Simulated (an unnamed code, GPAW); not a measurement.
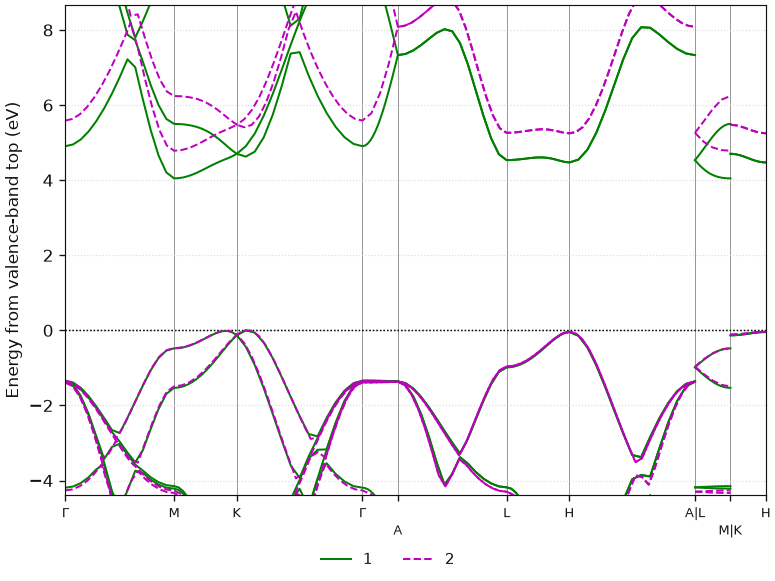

Band structures of layered hexagonal BN, space group P6_3/mmc (No. 194), 4 atoms in the cell (a = 2.498 Å, c = 6.636 Å (hexagonal axes)), by two methods on the same cell. Each is counted from its own valence-band top.

### Which curve is which? The methods: LDA (unnamed code), rSCAN (GPAW).

1 is LDA (unnamed code); 2 is rSCAN (GPAW). LDA (unnamed code) gives a gap of 4.05 eV along the path and rSCAN (GPAW) gives a gap of 4.78 eV along the path.

Settings. LDA (unnamed code): JTH PAW LDA, no spin polarisation, no spin-orbit coupling, 12×12×4 k mesh, 1350 eV cutoff, Fermi-Dirac smearing of 0.05 eV (unnamed code). rSCAN (GPAW): GPAW PAW data sets (gpaw-data 1.2.1), no spin polarisation, no spin-orbit coupling, 9×9×3 k mesh, 800 eV cutoff, Fermi-Dirac smearing of 0.05 eV (GPAW 26.7.0).

The two runs differ in program as well. LDA, GGA and most meta-GGA functionals understate gaps. rSCAN (GPAW): the PAW data sets were made with another functional.

Wall-clock times with 4 atoms in the input: LDA band structure in the unnamed code, 6.6 s on 2 threads of Arm Neoverse V2. Time covers all that its run computed. The hosts were shared, so times are rough. The unnamed code was a development build.
